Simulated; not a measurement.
```yaml
crystal:
  lattice:
    - [4.81400, 0.00000, 0.00000]
    - [0.00000, 4.81400, 0.00000]
    - [0.00000, 0.00000, 4.81400]
  atoms:
    - { symbol: Y, position: [0.00000, 0.00000, 0.00000] }
    - { symbol: Pb, position: [0.00000, 0.50000, 0.50000] }
    - { symbol: Pb, position: [0.50000, 0.00000, 0.50000] }
    - { symbol: Pb, position: [0.50000, 0.50000, 0.00000] }
```

Space group Pm-3m; the calculation finds a residual pressure of about 3 GPa at this fixed cell. Spin-orbit coupling, left out here, splits and shifts the levels of such heavy elements, by tenths of an eV up to several eV.

Level of theory: DFT PBE, scalar-relativistic, plane waves, PAW.

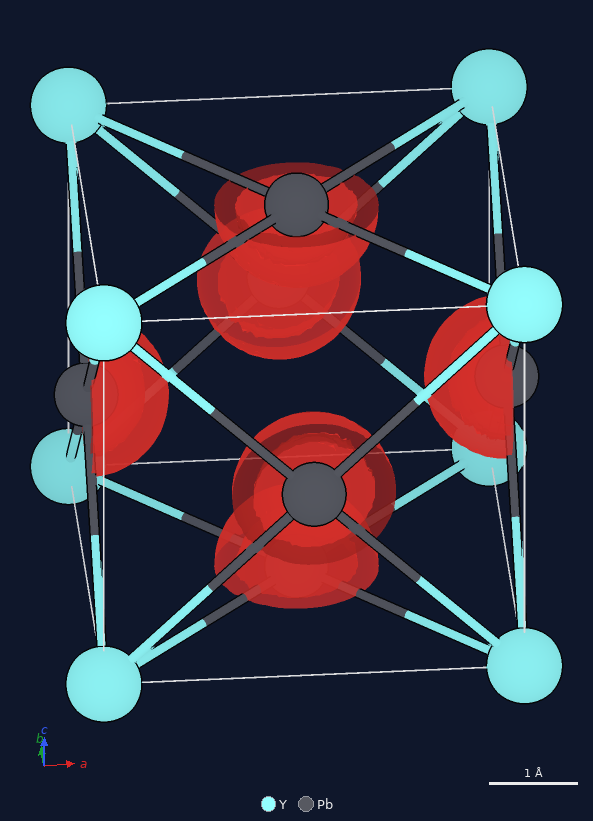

YPb₃. Density of the Kohn–Sham states from −11.6 to −6.4 eV about the Fermi level (a separate group of bands), scaled to one electron a cell: red surface at 0.03 1/Å³, in the conventional cell seen at an oblique angle.

Core electrons are frozen (PAW), so the fields are smoothed inside the atomic spheres.

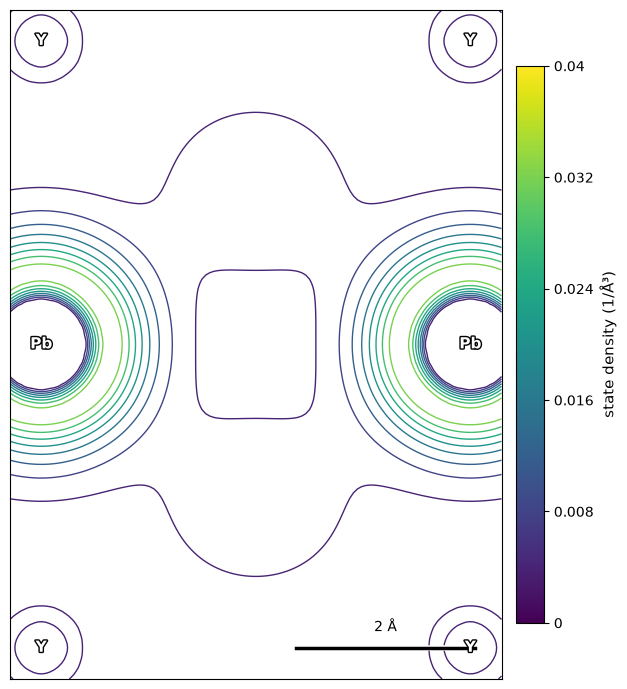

The same field as a map on the (110) plane of the conventional cell.

**Describe these states.**

Löwdin projections on the PAW files' atomic orbitals give Pb 6s (75 %) and Pb 6p (15 %). At the bottom of an sp band the diffuse p orbitals of such a set take a share of s-like charge between the atoms, so the p share there is overstated.
In space (atomic cells sized by Bader volumes) the density divides as Pb over 95 % and Y little.
The group holds 6 electrons when full, in the cell of the calculation (4 atoms).

Run times: of two timed runs behind this (inputs of 4 atoms), the shorter took 3 s of wall time and the longer 14 s, on one thread of AMD EPYC 9R45 (Zen 5). Launch command: `dft run input.yaml --threads 1 --pin off --max-ram 2560MiB --backend cpu --events-out ev --progress --plain --runs-dir out`. The hosts were shared, so the times are rough. The program was a development build.
